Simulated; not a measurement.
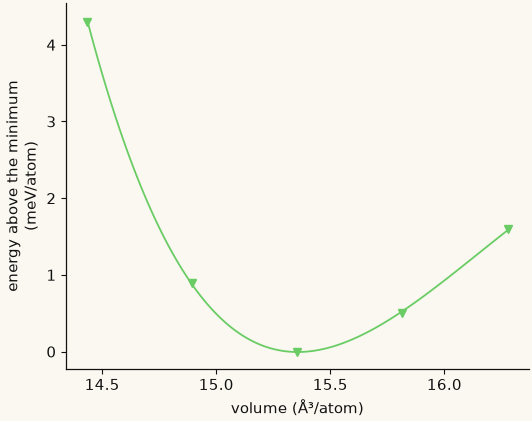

The plot gives the computed energy above the minimum against volume for AlClO, space group Pmmn (No. 59).

Starting cell:
```xyz
6
Lattice="3.1485 0.0000 0.0000 0.0000 3.6197 0.0000 0.0000 0.0000 8.0843" Properties=species:S:1:pos:R:3 pbc="T T T"
Al    0.0000    1.8099    0.8218
Al    1.5742    0.0000    7.2625
Cl    1.5742    1.8099    2.4963
Cl    0.0000    0.0000    5.5880
O     1.5742    1.8099    7.7000
O     0.0000    0.0000    0.3843
```

Calculation: third-order Birch-Murnaghan fit to density functional energies at scaled volumes of the given relaxed cell, shape and atoms relaxed at each volume (as far as symmetry leaves them free); energies count from the fitted minimum; plane waves with PAW datasets, Γ-centred k mesh. Level: r2SCAN, no spin polarisation.

```tsv
setting	value
wave cutoff	500 eV
k mesh	8×6×4
occupations	Gaussian
smearing width	0.02 eV
```

From this curve and the settings, what does the calculation give for the pressure and gap on the k mesh at the same points?

The pressure falls from 1.83 GPa at volume 14.434 Å³/atom to −0.40 GPa at 16.277 Å³/atom, and changes sign near 15.37 Å³/atom. The gap on the k mesh stays open and runs from 6.800 eV at volume 14.434 Å³/atom to 6.572 eV at 16.277 Å³/atom.

| volume (Å³/atom) | pressure (GPa) | gap on the k mesh (eV) |
| --- | --- | --- |
| 14.434 | 1.83 | 6.800 |
| 14.895 | 0.67 | 6.706 |
| 15.356 | 0.01 | 6.641 |
| 15.816 | −0.28 | 6.598 |
| 16.277 | −0.40 | 6.572 |

Caveats: pressure derivative unusual.

Wall times with 6 atoms in the input, where recorded: r2SCAN cell relaxation, 69 s; r2SCAN fixed-volume relaxation (4 runs), 87 s to 1.7 min each. They ran on one thread of Arm Neoverse V1. Launch command: `dft run input.yaml --threads 1 --pin off --max-ram 2560MiB --backend cpu --events-out ev --progress --plain --runs-dir out`. This isn't a like-for-like benchmark. The hosts were shared with other jobs. The program was a development build.
